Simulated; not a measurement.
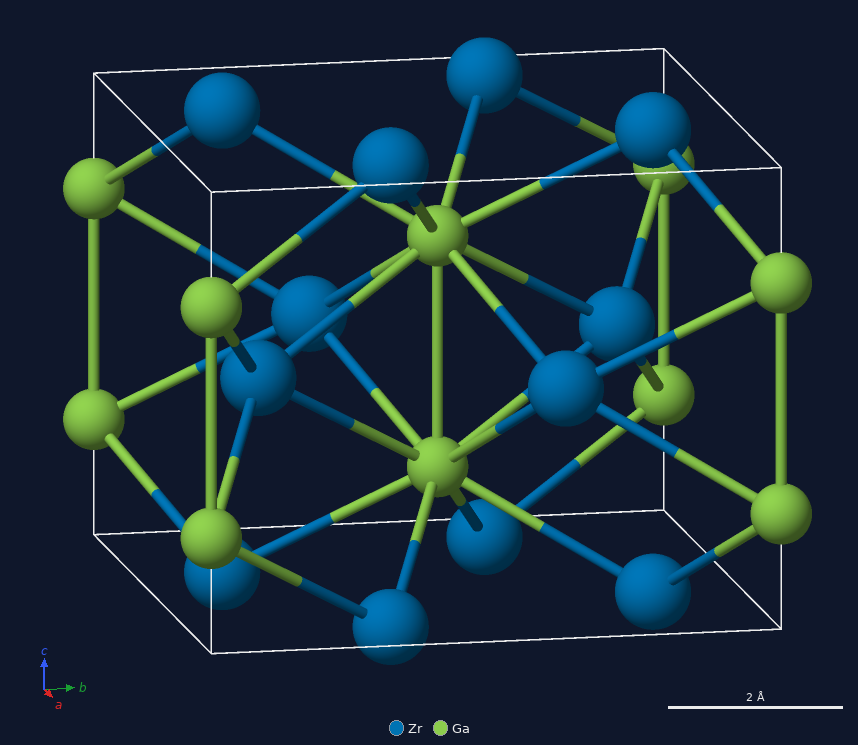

The image is a ball-and-stick drawing of a crystal, viewed slightly off an axis. Lines trace the edges of the conventional unit cell.

Zr2Ga, space group I4/mcm (No. 140), a = 6.717 Å, b = 6.717 Å, c = 5.447 Å, α = 90.00°, β = 90.00°, γ = 90.00°. The model was built from a structure as deposited in the Crystallography Open Database. Earlier steps of the study may have refined or changed the cell and positions. The program was used for an electronic-structure calculation on it.

This one geometry was computed with an electronic-structure code (DFT, plane waves, PAW) at four levels of theory: PBE, PBE with spin-orbit coupling, r2SCAN and LDA.

Q: Which level gives the highest pressure at this volume, and what does that say about its equilibrium volume?

A: Highest: PBE (0.0 GPa) and PBE with spin-orbit coupling (0.0 GPa), which points to the largest equilibrium volume. Lowest, with the smallest volume: LDA (-7.2 GPa). Levels within 0.5 GPa of each other can't be told apart.

Q: How does the band gap change with the level of theory?

A: All levels give a metal.

Q: Collect the results in a table.

A:
| level | cutoff (eV) | k-mesh of the run's cell | gap (eV) | pressure (GPa) |
| --- | --- | --- | --- | --- |
| PBE | 420 | 8×8×8 | metal | 0.0 |
| PBE with spin-orbit coupling | 420 | 8×8×8 | metal | 0.0 |
| r2SCAN | 500 | 8×8×8 | metal | -0.7 |
| LDA | 420 | 8×8×8 | metal | -7.2 |

Gaps are taken on the k-mesh, the band path or extra points of each run.

Wall-clock times with 6 atoms in the input: PBE single point, 92 s; LDA single point, 97 s; r2SCAN single point, 2.8 min; PBE single point with spin-orbit coupling, 4.9 min. They ran on one thread of Intel Xeon Platinum 8488C (Sapphire Rapids). Launch command: `dft run input.yaml --threads 1 --pin off --max-ram 2560MiB --backend cpu --events-out ev --progress --plain --runs-dir out`. This isn't a like-for-like benchmark. The hosts were shared, so the times are rough. The program was a development build.
